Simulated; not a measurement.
The structure in question:

```cif
data_structure
_symmetry_space_group_name_H-M 'P 1'
_symmetry_Int_Tables_number 1
_cell_length_a 3.6553
_cell_length_b 3.6553
_cell_length_c 3.5030
_cell_angle_alpha 90.000
_cell_angle_beta 90.000
_cell_angle_gamma 90.000
_cell_volume 46.81
loop_
_atom_site_label
_atom_site_type_symbol
_atom_site_fract_x
_atom_site_fract_y
_atom_site_fract_z
_atom_site_occupancy
In1 In 0.00000 0.00000 0.00000 1
Sb1 Sb 0.50000 0.50000 0.50000 1
```

Q: Say what kind of structure these coordinates give.

A: The formula is InSb. The structure has P4/mmm (No. 123) symmetry and a primitive tetragonal lattice. It has 2 atoms to the cell (1 In, 1 Sb). Each In atom has eight Sb in a cubic arrangement at 3.12 Å around it. Sb sits among eight In in a cubic arrangement at 3.12 Å. The bonds build a three-dimensional framework.

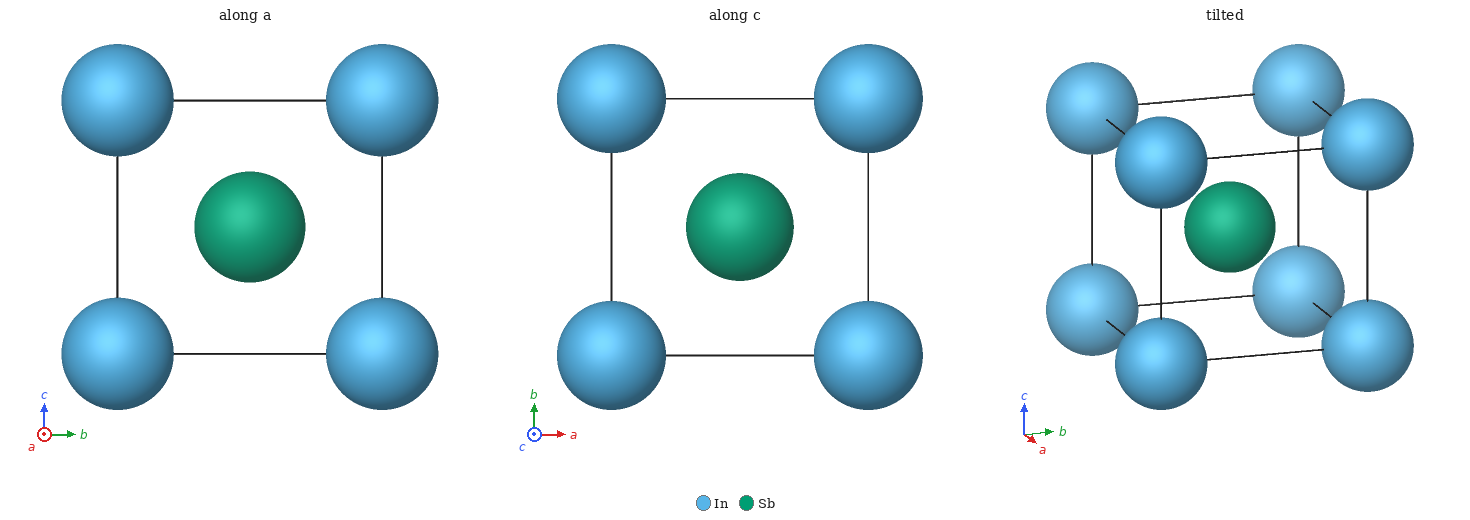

The crystal in a spheres-only representation, seen along the a axis, along the c axis and slightly off an axis. The conventional unit cell is drawn as a box. Colours: indium blue, antimony teal.

The starting point was a structure listed in the Materials Project. The cell was then strained or its atoms displaced on purpose. A calculation with the program used it as input.

At this level of theory the cell isn't at rest (compressed, at 7 GPa), so its distances can differ from those at equilibrium, the more so the softer the solid.

Cost: the PBEsol single point behind this (2 atoms in its input) took 3.6 s on one thread (processor not recorded). The program was a development build.
